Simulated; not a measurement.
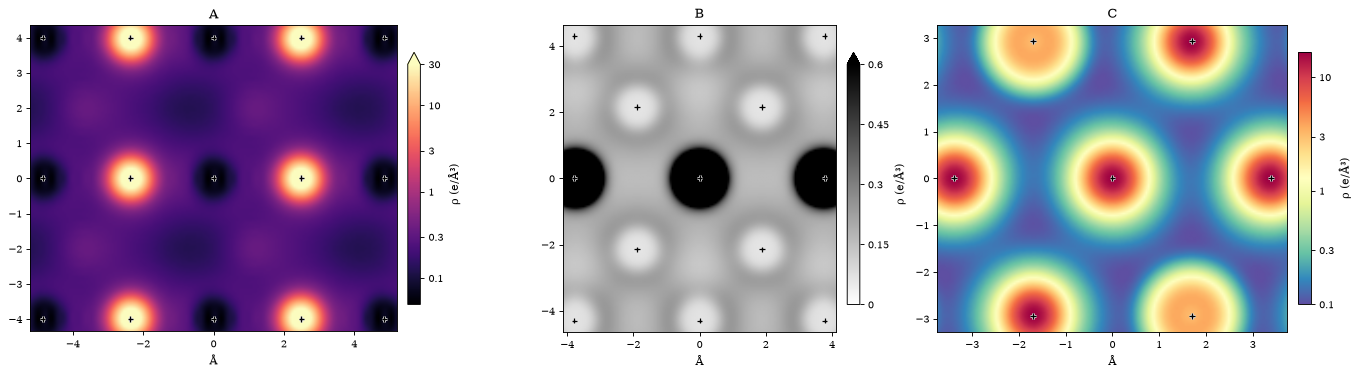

The valence charge density (pseudo) of 3 systems, each on a plane through atoms (crosses mark nuclei in the plane).

Level of theory: DFT PBEsol, scalar-relativistic, plane waves, PAW.

System 1: YSn₃, the (111) plane of the conventional cell. Space group Pm-3m; changed on purpose from its base cell (volume × 1.10); computed pressure about −5 GPa in this cell; computed without spin polarisation.

System 2: TiAl₃, the (010) plane of the conventional cell. Space group I4/mmm; a structure from a database of computed crystals, not necessarily the ambient phase; changed on purpose from its base cell (biaxial strain in the a-b plane, c and atoms relaxed: -1.0 %); computed without spin polarisation.

```cif
data_structure
_symmetry_space_group_name_H-M 'P 1'
_symmetry_Int_Tables_number 1
_cell_length_a 3.7774
_cell_length_b 3.7774
_cell_length_c 8.5891
_cell_angle_alpha 90.000
_cell_angle_beta 90.000
_cell_angle_gamma 90.000
_cell_volume 122.55
loop_
_atom_site_label
_atom_site_type_symbol
_atom_site_fract_x
_atom_site_fract_y
_atom_site_fract_z
_atom_site_occupancy
Ti1 Ti 0.00000 0.00000 0.00000 1
Ti2 Ti 0.50000 0.50000 0.50000 1
Al1 Al 0.50000 0.50000 0.00000 1
Al2 Al 0.00000 0.50000 0.25000 1
Al3 Al 0.50000 0.00000 0.25000 1
Al4 Al 0.00000 0.00000 0.50000 1
Al5 Al 0.50000 0.00000 0.75000 1
Al6 Al 0.00000 0.50000 0.75000 1
```

System 3: Al₃Ni₂, the (11̄0) plane of the conventional cell. Space group P3m1; a structure from a database of computed crystals, not necessarily the ambient phase; changed on purpose from its base cell (atom 2 (Al) moved -0.080 A towards its neighbour atom 4 (Ni) at 2.419 A); not relaxed (largest force 0.9 eV/Å); computed without spin polarisation.

Question: Match each panel to its system.

Answer: Panel A is system 3, Al₃Ni₂: the plane holds Al and Ni. Al–Ni (2.36 Å): ρ at the midpoint is about 0.41 e/Å³. Panel B is system 2, TiAl₃: the plane holds Ti and Al. Al–Al (2.86 Å): the density is about 0.21 e/Å³ at the midpoint. Panel C is system 1, YSn₃: the plane holds Y and Sn. Y–Sn (3.39 Å): ρ is about 0.13 e/Å³ halfway.

Wall times: PBEsol single point (2 runs, 4 to 5 atoms), 17 to 33 s each; PBEsol cell relaxation (8 atoms), 2.5 min. They ran on one thread of various Arm Neoverse processors. Launch command: `dft run input.yaml --threads 1 --pin off --max-ram 2560MiB --backend cpu --events-out ev --progress --plain --runs-dir out`. The times give a sense of scale, and aren't a controlled comparison. The hosts were shared, so the times are rough. The program was a development build.
